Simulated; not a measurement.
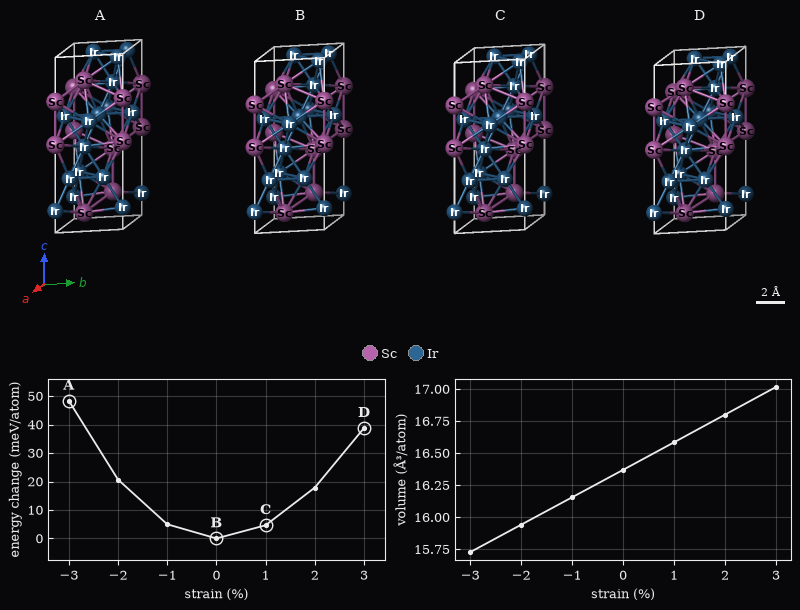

Members of a series of calculations on crystalline ScIr2 (set up in Fd-3m), marked on the first curve. Style: ball-and-stick. Shown: the conventional cell (3 times the calculation's cell), slightly off an axis. Lengths and directions refer to the drawn axes.

Theory: DFT PBEsol, scalar-relativistic, plane waves, PAW. Settings: plane-wave cutoff 420 eV; k-point mesh 8 × 8 × 8; occupations gaussian; smearing width 0.1 eV; no spin polarisation.

Which kind of strain is it, and how does the structure respond?

Biaxial strain in the a–b plane, c and atoms relaxed. A (strain −3.0 %): energy change 48.4 meV/atom, volume 15.73 Å³ per atom. B (strain 0.0 %): energy change 0.0 meV/atom, volume 16.37 Å³ per atom. C (strain 1.0 %): energy change 4.6 meV/atom, volume 16.58 Å³ per atom. D (strain 3.0 %): energy change 38.7 meV/atom, volume 17.02 Å³ per atom. The rest compares A with D. Cell: a = b 5.023 → 5.334 Å (+6.2 %), c 12.953 → 12.430 Å (−4.0 %). Volume +8.2 %. Near-neighbour distances before and after: Ir–Sc 2.955 → 3.119 Å, Ir–Ir 2.512 → 2.667 Å, Ir–Sc 2.975 → 3.099 Å.

Wall times with 6 atoms in the input, where recorded: PBEsol single point, 6.9 s; PBEsol cell relaxation (6 runs), 88 s to 1.7 min each. They ran on one thread of Arm Neoverse V2. The times give a sense of scale, and aren't a controlled comparison. The hosts were shared, so the times are rough. The program was a development build.
